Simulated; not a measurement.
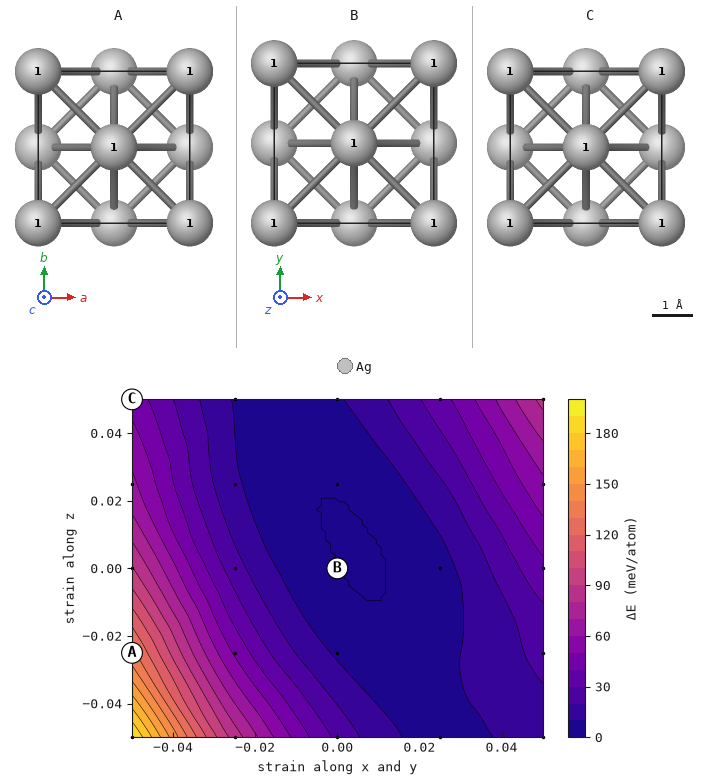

A scan of crystalline Ag (Fm-3m): the cell is strained equally along x and y and separately along z, with the atoms kept at their fractional coordinates. x, y and z are the Cartesian axes of the input. The map is interpolated between the computed points (dots). The lettered frames are marked on it. Style: ball-and-stick. Shown: the conventional cell (4 times the calculation's cell), along the c axis. Lengths and directions refer to the drawn axes.

Computed with an electronic-structure code, DFT r2SCAN, scalar-relativistic, plane waves, PAW. Settings: plane-wave cutoff 500 eV; k-point mesh 20 × 20 × 20; occupations gaussian; smearing width 0.15 eV; no spin polarisation. Energies (free energies at the smearing named) are counted from the cell as listed in its source, which wasn't relaxed.

> Where is the lowest point of the map, and what else does it tell?

In pairs of (strain along x and y; strain along z): the lowest computed point lies at (0.000, 0.000) (0.0 meV/atom), the highest at (−0.050, −0.050) (191.4 meV/atom). The valley is tilted: raising the in-plane strain is made harder by raising the strain along z. Over the ranges scanned the energy rises more along the first axis, the in-plane strain. The pressure runs from −9.4 GPa at (0.050, 0.050) to 27.9 GPa at (−0.050, −0.050). The frames lie at A (−0.050, −0.025): 133.2 meV/atom, B (0.000, 0.000): 0.0 meV/atom, C (−0.050, 0.050): 46.0 meV/atom.

Cost: 23 of the runs behind this (r2SCAN single point) needed 6.8 to 21 s of wall time each (median 16 s), on one thread of AMD EPYC 7R43 (Zen 3). Launch command: `dft run input.yaml --threads 1 --pin off --max-ram 2560MiB --backend cpu --events-out ev --progress --plain --runs-dir out`. The hosts were shared, so the times are rough. The program was a development build.
